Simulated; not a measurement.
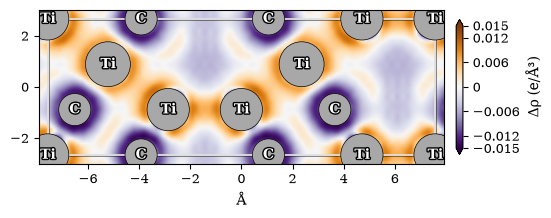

Ti3C2. Difference of the valence pseudo-densities of two functionals at the same geometry, on the (110) plane of the calculation cell: one of PBE and r2SCAN less the other.

Space group P6₃/mmc; a structure taken from a database or generated by program, which may or may not match a known phase; computed without spin polarisation.

Both computed with an electronic-structure code (plane waves, PAW), on the same k-point mesh. Grey discs cover the atomic cores.

Q: Which was subtracted from which, and what does the map show?

A: It is PBE less r2SCAN. Against r2SCAN, PBE gives less density around C (−0.013 e/Å³ on average at 0.8 Å from the nucleus), less density in the space between the atoms (−0.003 e/Å³ on average) and a change of −0.005 e/Å³ at the midpoint of Ti–C and +0.007 e/Å³ at the midpoint of Ti–Ti.

Wall time of the runs with 10 atoms in the input: PBE cell relaxation, 54 s; r2SCAN single point, 1.9 min. They ran on one thread of AMD EPYC 9R45 (Zen 5). This isn't a like-for-like benchmark. The hosts were shared, and the program was a development build.
